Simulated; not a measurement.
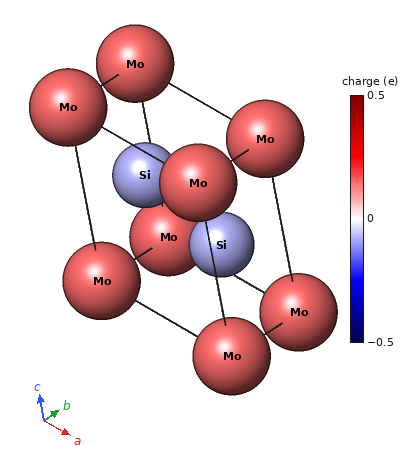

Structure drawing (spheres-only), viewed slightly off an axis. The parallelepiped is the cell (the run's own, in a reduced setting). The atoms of this Si2Mo cell are coloured by their Bader charge.

All computed values are from DFT PBE, scalar-relativistic, plane waves, PAW. Settings: E_cut = 420 eV, k-points about 0.15 Å⁻¹ apart, Gaussian smearing of 0.1 eV, no spin polarisation.

### Which atoms are positive and which negative?

Most positive: Mo; most negative: Si. Charges: about Si -0.1 e; Mo +0.1 e. Little charge moves, as in a metallic or covalent solid.

Starting structure: a structure as deposited in the Crystallography Open Database. Earlier steps of the study may have refined or changed the cell and positions. The program was used for an electronic-structure calculation on it.

A run of the PBE single point behind this (3 atoms in its input) took 61 s on one thread of Intel Xeon Platinum 8488C (Sapphire Rapids), with a peak memory of 0.9 GiB. The host was shared, and the program was a development build.
